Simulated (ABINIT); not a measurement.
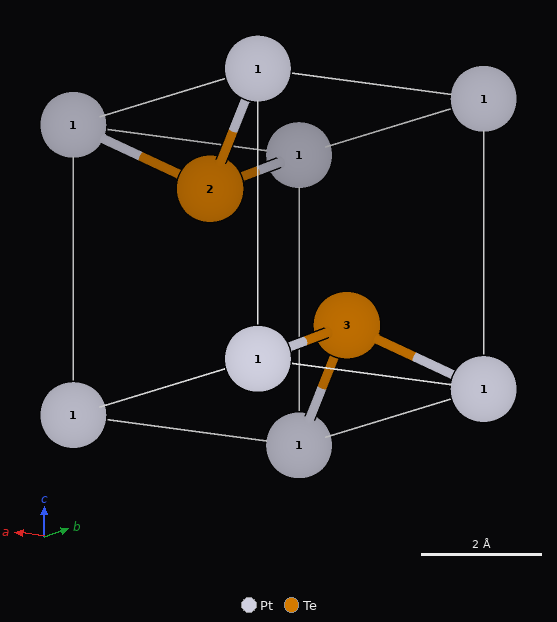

Figure 1. The structure (ball-and-stick view of the cell of the calculation, seen at an oblique angle; atoms are numbered from 1 in the order of the input). Near neighbours in the crystal (not all of them lie inside the picture): Pt has 6 Te at 2.66 Å; Te has 3 Pt at 2.66 Å.

# Single-point calculation, with input and output: PtTe2

The run: single-point calculation of PtTe2 (P-3m1, 3 atoms in the cell). Method and program: Kohn-Sham DFT of a periodic cell, PBEsol, JTH PAW PBE v2.0, no spin polarisation (ABINIT 10.8.3).

The structure derives from an entry of the Crystallography Open Database.

### The input
```
pp_dirpath "./"
pseudos "Pt.GGA_PBE-JTH.xml, Te.GGA_PBE-JTH.xml"

acell 3*1.0 Angstrom
rprim
     4.0100000000     0.0000000000     0.0000000000
    -2.0050000000     3.4727618692     0.0000000000
     0.0000000000     0.0000000000     5.2010000000
ntypat 2
znucl 78 52
natom 3
typat 1 2 2
xred
     0.0000000000     0.0000000000     0.0000000000
     0.6666666667     0.3333333333     0.7500000000
     0.3333333333     0.6666666667     0.2500000000

ecut 544.227725 eV
pawecutdg 40.0

kptopt 1
ngkpt 5 5 3
nshiftk 1
shiftk 0.0 0.0 0.0

ixc -116133

nband 15
occopt 3
tsmear 0.05 eV

nstep 100
tolvrs 1.0e-9

iomode 3
prtwf 0
prtden 0
prteig 0
prtebands 0
enunit 1
```

Command:
```bash
abinit run.abi > log 2>&1
```

### Output
```
.Version 10.8.3 of ABINIT
 Symmetries : space group P-3 m 1 (#164); Bravais hP (primitive hexag.)
================================================================================
 Values of the parameters that define the memory need of the present run
     intxc =       0    ionmov =       0      iscf =      17    lmnmax =      18
     lnmax =       6     mgfft =      40  mpssoang =       3    mqgrid =    3001
     natom =       3  nloc_mem =       2    nspden =       1   nspinor =       1
    nsppol =       1      nsym =      12    n1xccc =       1    ntypat =       2
    occopt =       3   xclevel =       2
       mpw =        2095          nfft =       40960          nkpt =          12
 PAW method is used; the additional fine FFT grid is defined by:
   mgfftf=        60    nfftf =    121500
================================================================================
================================================================================

--------------------------------------------------------------------------------
------------- Echo of variables that govern the present computation ------------
--------------------------------------------------------------------------------
 -outvars: echo values of preprocessed input variables --------
            acell      1.8897261259E+00  1.8897261259E+00  1.8897261259E+00 Bohr
              amu      1.95080000E+02  1.27600000E+02
             ecut      2.00000000E+01 Hartree
           enunit           1
              ixc     -116133
         kptrlatt        5    0    0      0    5    0      0    0    3
          kptrlen      2.94853967E+01
            natom           3
            nband          15
            ngfft          32      32      40
          ngfftdg          45      45      60
             nkpt          12
            nstep         100
             nsym          12
           ntypat           2
           occopt           3
        pawecutdg      4.00000000E+01 Hartree
         pawxcdev           0
           prtden           0
        prtebands           0
           prteig           0
            prtwf           0
            rprim      4.0100000000E+00  0.0000000000E+00  0.0000000000E+00
                      -2.0050000000E+00  3.4727618692E+00  0.0000000000E+00
                       0.0000000000E+00  0.0000000000E+00  5.2010000000E+00
          spgroup         164
           tolvrs      1.00000000E-09
           tsmear      1.83746611E-03 Hartree
            typat      1  2  2
           useylm           1
           xangst      0.0000000000E+00  0.0000000000E+00  0.0000000000E+00
                       2.0050000000E+00  1.1575872897E+00  3.9007500000E+00
                       5.7663674994E-17  2.3151745795E+00  1.3002500000E+00
            xcart      0.0000000000E+00  0.0000000000E+00  0.0000000000E+00
                       3.7889008824E+00  2.1875229444E+00  7.3713491856E+00
                       1.0896855315E-16  4.3750458889E+00  2.4571163952E+00
             xred      0.0000000000E+00  0.0000000000E+00  0.0000000000E+00
                       6.6666666667E-01  3.3333333333E-01  7.5000000000E-01
                       3.3333333333E-01  6.6666666667E-01  2.5000000000E-01
            znucl       78.00000   52.00000

================================================================================

 chkinp: Checking input parameters for consistency.

================================================================================
== DATASET  1 ==================================================================

--- !DatasetInfo
iteration_state: {dtset: 1, }
dimensions: {natom: 3, nkpt: 12, mband: 15, nsppol: 1, nspinor: 1, nspden: 1, mpw: 2095, }
cutoff_energies: {ecut:  20.0, pawecutdg:  40.0, }
electrons: {nelect:   2.20000000E+01, charge:   0.00000000E+00, occopt:   3.00000000E+00, tsmear:   1.83746611E-03, }
meta: {optdriver: 0, ionmov: 0, optcell: 0, iscf: 17, paral_kgb: 0, }
...

 Real(R)+Recip(G) space primitive vectors, cartesian coordinates (Bohr,Bohr^-1):
 R(1)=  7.5778018  0.0000000  0.0000000  G(1)=  0.1319644  0.0761897  0.0000000
 R(2)= -3.7889009  6.5625688  0.0000000  G(2)=  0.0000000  0.1523794  0.0000000
 R(3)=  0.0000000  0.0000000  9.8284656  G(3)=  0.0000000  0.0000000  0.1017453
 Unit cell volume ucvol=  4.8876808E+02 bohr^3
 Angles (23,13,12)=  9.00000000E+01  9.00000000E+01  1.20000000E+02 degrees

 Coarse grid specifications (used for wave-functions):

 getcut: wavevector=  0.0000  0.0000  0.0000  ngfft=  32  32  40
         ecut(hartree)=     20.000   => boxcut(ratio)=   2.02159

 Fine grid specifications (used for densities):

 getcut: wavevector=  0.0000  0.0000  0.0000  ngfft=  45  45  60
         ecut(hartree)=     40.000   => boxcut(ratio)=   2.03946

--- Pseudopotential description ------------------------------------------------
- pspini: atom type   1  psp file is ./Pt.GGA_PBE-JTH.xml
 Pseudopotential format is: paw10
 basis_size (lnmax)=  6 (lmn_size= 18), orbitals=   0   0   1   1   2   2
 Spheres core radius: rc_sph= 2.51621648
 Shapefunction is SIN type: shapef(r)=[sin(pi*r/rshp)/(pi*r/rshp)]**2
 Radius for shape functions =  2.25451594
 Compensation charge density is not taken into account in XC energy/potential

- pspini: atom type   2  psp file is ./Te.GGA_PBE-JTH.xml
 Pseudopotential format is: paw10
 basis_size (lnmax)=  4 (lmn_size=  8), orbitals=   0   0   1   1
 Spheres core radius: rc_sph= 2.31107438
 Shapefunction is SIN type: shapef(r)=[sin(pi*r/rshp)/(pi*r/rshp)]**2
 Radius for shape functions =  2.10488624
 Compensation charge density is not taken into account in XC energy/potential

   5.54887579E+03                                ecore*ucvol(ha*bohr**3)
--------------------------------------------------------------------------------

================================================================================

--- !BeginCycle
iteration_state: {dtset: 1, }
solver: {iscf: 17, nstep: 100, nline: 4, wfoptalg: 10, }
tolerances: {tolvrs: 1.00E-09, }
...

     iter   Etot(hartree)      deltaE(h)  residm     nres2
 ETOT  1  -43.691267691189    -4.369E+01 5.445E-02 1.229E+01
 ETOT  2  -43.855793425623    -1.645E-01 3.845E-03 1.297E+01
 ETOT  3  -43.772625556239     8.317E-02 4.190E-03 7.803E-01
 ETOT  4  -43.783745984082    -1.112E-02 6.834E-04 2.324E-01
 ETOT  5  -43.783932247290    -1.863E-04 1.233E-03 4.633E-02
 ETOT  6  -43.783898104586     3.414E-05 1.284E-04 1.905E-02
 ETOT  7  -43.783844969715     5.313E-05 6.065E-04 6.331E-03
 ETOT  8  -43.783850377043    -5.407E-06 1.105E-04 4.319E-04
 ETOT  9  -43.783850204658     1.724E-07 5.942E-04 4.286E-05
 ETOT 10  -43.783850636006    -4.313E-07 9.833E-05 2.532E-06
 ETOT 11  -43.783850694827    -5.882E-08 4.987E-04 6.635E-06
 ETOT 12  -43.783850680245     1.458E-08 7.257E-05 2.307E-06
 ETOT 13  -43.783850674687     5.558E-09 3.579E-04 3.602E-08
 ETOT 14  -43.783850676726    -2.039E-09 4.749E-05 5.134E-08
 ETOT 15  -43.783850676551     1.749E-10 2.287E-04 1.235E-09
 ETOT 16  -43.783850676585    -3.368E-11 2.864E-05 1.591E-09
 ETOT 17  -43.783850676582     3.482E-12 1.359E-04 3.365E-10

 At SCF step   17       nres2   =  3.37E-10 < tolvrs=  1.00E-09 =>converged.

 Cartesian components of stress tensor (hartree/bohr^3)
  sigma(1 1)= -2.10705519E-04  sigma(3 2)=  0.00000000E+00
  sigma(2 2)= -2.10705519E-04  sigma(3 1)=  0.00000000E+00
  sigma(3 3)= -1.36141221E-04  sigma(2 1)=  0.00000000E+00

--- !ResultsGS
iteration_state: {dtset: 1, }
comment   : Summary of ground state results
lattice_vectors:
- [  7.5778018,   0.0000000,   0.0000000, ]
- [ -3.7889009,   6.5625688,   0.0000000, ]
- [  0.0000000,   0.0000000,   9.8284656, ]
lattice_lengths: [   7.57780,    7.57780,    9.82847, ]
lattice_angles: [ 90.000,  90.000, 120.000, ] # degrees, (23, 13, 12)
lattice_volume:   4.8876808E+02
convergence: {deltae:  3.482E-12, res2:  3.365E-10, residm:  1.359E-04, diffor: null, }
etotal    :  -4.37838507E+01
entropy   :   0.00000000E+00
fermie    :  -1.44442410E-01
cartesian_stress_tensor: # hartree/bohr^3
- [ -2.10705519E-04,   0.00000000E+00,   0.00000000E+00, ]
- [  0.00000000E+00,  -2.10705519E-04,   0.00000000E+00, ]
- [  0.00000000E+00,   0.00000000E+00,  -1.36141221E-04, ]
pressure_GPa:   5.4679E+00
xred      :
- [  0.0000E+00,   0.0000E+00,   0.0000E+00, Pt]
- [  6.6667E-01,   3.3333E-01,   7.5000E-01, Te]
- [  3.3333E-01,   6.6667E-01,   2.5000E-01, Te]
cartesian_forces: # hartree/bohr
- [  4.73777718E-29,   8.20607080E-29,  -0.00000000E+00, ]
- [ -1.65822201E-28,  -2.87212478E-28,  -1.54244840E-02, ]
- [  1.18444430E-28,   2.05151770E-28,   1.54244840E-02, ]
force_length_stats: {min:   9.47555437E-29, max:   1.54244840E-02, mean:   1.02829893E-02, }
...

 Integrated electronic density in atomic spheres:
 ------------------------------------------------
 Atom  Sphere_radius  Integrated_density
    1        2.51622          8.74584709
    2        2.31107          3.11893429
    3        2.31107          3.11893429

================================================================================

 ----iterations are completed or convergence reached----

 Mean square residual over all n,k,spin=   76.424E-08; max=  13.592E-05
 reduced coordinates (array xred) for    3 atoms
       0.000000000000      0.000000000000      0.000000000000
       0.666666666667      0.333333333333      0.750000000000
       0.333333333333      0.666666666667      0.250000000000
 rms dE/dt=  7.1464E-02; max dE/dt=  1.5160E-01; dE/dt below (all hartree)
    1       0.000000000000      0.000000000000      0.000000000000
    2       0.000000000000      0.000000000000      0.151599009921
    3      -0.000000000000     -0.000000000000     -0.151599009921

 cartesian coordinates (angstrom) at end:
    1      0.00000000000000     0.00000000000000     0.00000000000000
    2      2.00500000000000     1.15758728973333     3.90075000000000
    3      0.00000000000000     2.31517457946667     1.30025000000000

 cartesian forces (hartree/bohr) at end:
    1      0.00000000000000     0.00000000000000    -0.00000000000000
    2     -0.00000000000000    -0.00000000000000    -0.01542448398212
    3      0.00000000000000     0.00000000000000     0.01542448398212
 frms,max,avg= 7.2711715E-03 1.5424484E-02   0.000E+00  0.000E+00  0.000E+00 h/b

 cartesian forces (eV/Angstrom) at end:
    1      0.00000000000000     0.00000000000000    -0.00000000000000
    2     -0.00000000000000    -0.00000000000000    -0.79315885665398
    3      0.00000000000000     0.00000000000000     0.79315885665398
 frms,max,avg= 3.7389867E-01 7.9315886E-01   0.000E+00  0.000E+00  0.000E+00 e/A
 length scales=  1.889726125908  1.889726125908  1.889726125908 bohr
              =  1.000000000000  1.000000000000  1.000000000000 angstroms
 Fermi (or HOMO) energy (eV) =  -3.93048   Average Vxc (eV)= -10.54545
 Eigenvalues (   eV  ) for nkpt=  12  k points:
 kpt#   1, nband= 15, wtk=  0.01333, kpt=  0.0000  0.0000  0.0000 (reduced coord)
 -18.14698  -14.59158  -10.71268   -9.90820   -9.90820   -7.80060   -7.80060   -6.51369
  -4.37596   -4.37596   -2.63362   -2.63362   -2.41359   -1.11024    0.54110
 prteigrs : prtvol=0 or 1, do not print more k-points.

--- !EnergyTerms
iteration_state     : {dtset: 1, }
comment             : Components of total free energy in Hartree
kinetic             :  1.27131403477204E+01
hartree             :  8.20224442306483E+00
xc                  : -1.09992153980864E+01
Ewald energy        : -4.09725226014165E+01
psp_core            :  1.13527786599476E+01
local_psp           : -2.42496730672874E+01
PAW spherical_terms :  1.69645853228067E-01
internal            : -4.37836017828295E+01
'-kT*entropy'       : -2.63462645670009E-04
total_energy        : -4.37838652454751E+01
total_energy_eV     : -1.19141966853661E+03
...

--- !EnergyTermsDC
iteration_state     : {dtset: 1, }
comment             : '"Double-counting" decomposition of free energy'
band_energy         : -7.55812264815967E+00
Ewald energy        : -4.09725226014165E+01
psp_core            :  1.13527786599476E+01
xc_dc               : -9.75813370320145E+00
PAW spherical_terms :  3.15241307889405E+00
internal            : -4.37835872139360E+01
'-kT*entropy'       : -2.63462645670009E-04
total_energy_dc     : -4.37838506765817E+01
total_energy_dc_eV  : -1.19141927209682E+03
...

--- !EnergyTermsWithPAWCore
iteration_state     : {dtset: 1, }
comment             : 'Components of total free energy, including PAW core contributions'
Total energy        : -3.19921638427478E+04
Total energy DC     : -3.19921638281790E+04
Total energy (eV)   : -8.70551127169719E+05
Total energy DC (eV): -8.70551126773280E+05
...

 Cartesian components of stress tensor (hartree/bohr^3)
  sigma(1 1)= -2.10705519E-04  sigma(3 2)=  0.00000000E+00
  sigma(2 2)= -2.10705519E-04  sigma(3 1)=  0.00000000E+00
  sigma(3 3)= -1.36141221E-04  sigma(2 1)=  0.00000000E+00

-Cartesian components of stress tensor (GPa)         [Pressure=  5.4679E+00 GPa]
- sigma(1 1)= -6.19917038E+00  sigma(3 2)=  0.00000000E+00
- sigma(2 2)= -6.19917039E+00  sigma(3 1)=  0.00000000E+00
- sigma(3 3)= -4.00541302E+00  sigma(2 1)=  0.00000000E+00

== END DATASET(S) ==============================================================
================================================================================

 -outvars: echo values of variables after computation  --------
            acell      1.8897261259E+00  1.8897261259E+00  1.8897261259E+00 Bohr
           etotal     -4.3783850677E+01
            fcart      4.7377771843E-29  8.2060707981E-29 -0.0000000000E+00
                      -1.6582220145E-28 -2.8721247793E-28 -1.5424483982E-02
                       1.1844442961E-28  2.0515176995E-28  1.5424483982E-02
            rprim      4.0100000000E+00  0.0000000000E+00  0.0000000000E+00
                      -2.0050000000E+00  3.4727618692E+00  0.0000000000E+00
                       0.0000000000E+00  0.0000000000E+00  5.2010000000E+00
           strten     -2.1070551856E-04 -2.1070551888E-04 -1.3614122126E-04
                       0.0000000000E+00  0.0000000000E+00  0.0000000000E+00
           xangst      0.0000000000E+00  0.0000000000E+00  0.0000000000E+00
                       2.0050000000E+00  1.1575872897E+00  3.9007500000E+00
                       5.7663674994E-17  2.3151745795E+00  1.3002500000E+00
             xred      0.0000000000E+00  0.0000000000E+00  0.0000000000E+00
                       6.6666666667E-01  3.3333333333E-01  7.5000000000E-01
                       3.3333333333E-01  6.6666666667E-01  2.5000000000E-01
 Calculation completed.
```

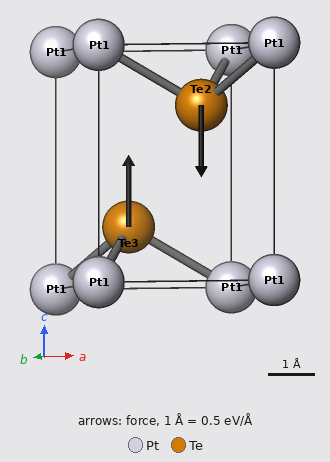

Figure 2. Forces on the atoms as black arrows (ball-and-stick view of the cell of the calculation, seen at an oblique angle; atoms are numbered from 1 in the order of the input). The largest act on Te2, Te3 (0.79 eV/Å). The geometry is not a stationary point of this energy.

### Summary

| quantity | value |
| --- | --- |
| outcome | converged |
| space group (tolerance 0.01 Å) | P-3m1 (164) |
| electrons treated | 22 |
| free energy | −1191.4193 eV |
| Fermi energy | −3.930 eV |
| gap on the k-point mesh | none (metallic) |
| pressure | 5.47 GPa |
| largest force (length of the vector) | 0.793 eV/Å |
| hardware | 1 thread of Arm Neoverse V1, 24 GiB of memory available, shared host |
| wall time | 32 s |
| peak memory | 0.12 GiB |

Spin–orbit coupling is left out, which matters for Pt. The cell is under a pressure of 5.5 GPa at this level, so it is not at its volume of zero pressure.
